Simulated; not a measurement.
System: CdI2-type CdI2, space group P-3m1 (No. 164), 3 atoms in the cell, relaxed with r2SCAN+rVV10; a = 4.248 Å, c = 6.884 Å (hexagonal axes). Starting point: LDA, built-in PAW set, no spin polarisation, no spin-orbit coupling, 6×6×2 k mesh, 420 eV cutoff, fixed occupations. Many-body step: G0W0 with empty bands 404, screening cutoff 140 eV and frequency treatment contour deformation.

In LDA the smallest gap over these k points is 2.19 eV, with direct gaps of 2.35 eV at Γ, 2.64 eV at L and 3.40 eV at A.

Q: What does G0W0 give?

A: Over the k points that were corrected, the smallest gap goes from 2.19 eV in LDA (A to L) to 3.44 eV in G0W0 (A to L), a change of +1.25 eV (+57 %). Counted from the valence top, the lowest empty level moves by +1.30 eV at Γ, +1.25 eV at L and +1.34 eV at A; over the 13 points that were corrected the shifts run from +1.24 to +1.34 eV: a spread of 0.10 eV on a mean of 1.29 eV, so one scissor shift describes this level well. The quasiparticle weight (renormalisation factor) lies between 0.74 and 0.80 for the top filled and first empty levels.

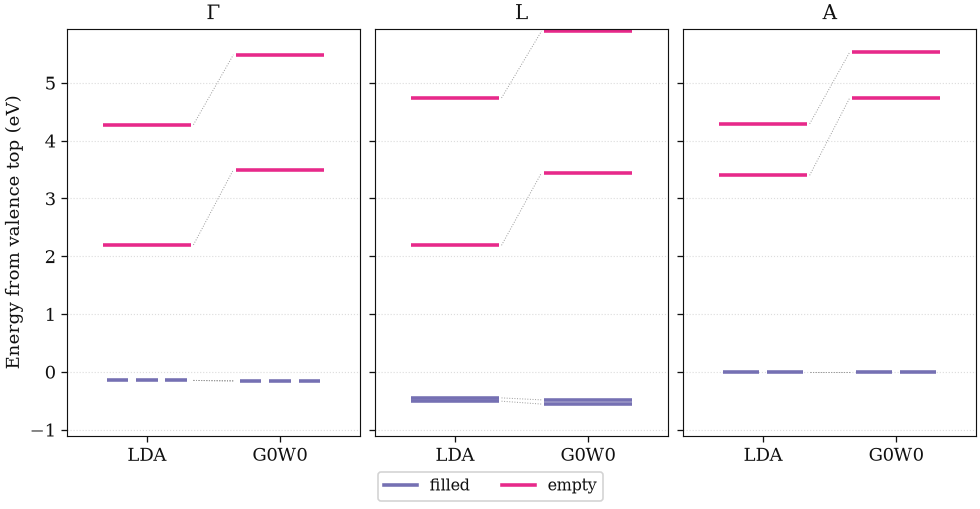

Levels at Γ, L and A in LDA and in G0W0, each set counted from its own valence top. Degenerate partners of corrected states are drawn at the same energy.

| k point | LDA direct gap (eV) | G0W0 direct gap (eV) |
| --- | --- | --- |
| Γ | 2.35 | 3.65 |
| L | 2.64 | 3.93 |
| A | 3.40 | 4.74 |

The k mesh is coarse (spacing up to 0.46 Å⁻¹), so the values aren't converged. The filled d shell of Cd makes such GW gaps lie low. Spin-orbit coupling is left out, which matters for I. The PAW data sets were made with another functional. Bands, cutoffs and mesh are finite, so these values aren't at the basis limit.

Timing: the run behind this (3 atoms in its input) took 5.3 min (wall time) on 4 threads of Arm Neoverse V1, with a peak memory of 1.5 GiB. The command was `dft run input.yaml --threads 4 --pin off --max-ram 5529MiB --backend cpu --events-out ev --progress --plain --runs-dir out`. The host was shared, so the time is rough. The program was a development build.
